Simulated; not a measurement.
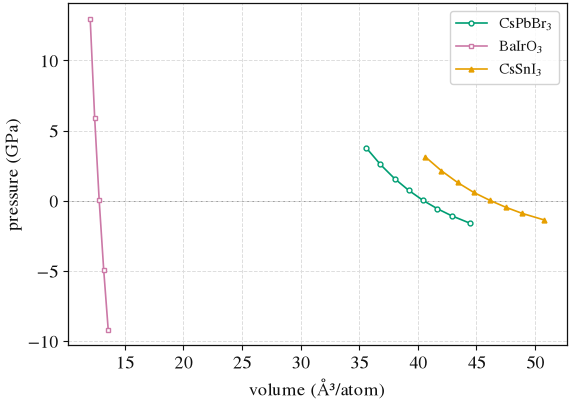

The picture above shows the pressure against volume, with one curve for each compound, for BaIrO₃, CsPbBr₃ and CsSnI₃ (all in space group Pm-3m (No. 221)).

Method: third-order Birch-Murnaghan fit to density functional energies at scaled volumes of the given relaxed cell, shape and atoms relaxed at each volume (as far as symmetry leaves them free); energies count from the fitted minimum; plane waves with PAW datasets, Γ-centred k mesh. Level: PBEsol, no spin polarisation.

- wave cutoff: 420 eV
- occupations: Gaussian

Settings that differ: CsPbBr3: k mesh 6×6×6, smearing width 0.02 eV; BaIrO3: k mesh 10×10×10, smearing width 0.1 eV; CsSnI3: k mesh 6×6×6, smearing width 0.01 eV.

Order the curves by fitted equilibrium volume, smallest first.

Answer. BaIrO₃ 12.81, CsPbBr₃ 40.50, CsSnI₃ 46.19 Å³/atom.

Order the curves by fitted bulk modulus, smallest first.

Answer. CsSnI₃ 18, CsPbBr₃ 22, BaIrO₃ 178 GPa.

Note: a crossing between the sampled k points may be missed (CsSnI3); the gap is small or closes, and spin-orbit coupling could change it (CsSnI3); narrow smearing for a metal (CsSnI3); no spin polarisation, a magnetic state may lie lower (BaIrO3).

Wall-clock times with 5 atoms in the input, where recorded: PBEsol single point (18 runs), 2.8 to 7.2 s each; PBEsol cell relaxation (3 runs), 4.5 to 31 s each. They ran on 1 to 2 threads of various Arm Neoverse and Intel Xeon processors. This isn't a like-for-like benchmark. The hosts were shared, so the times are rough. The program was a development build.
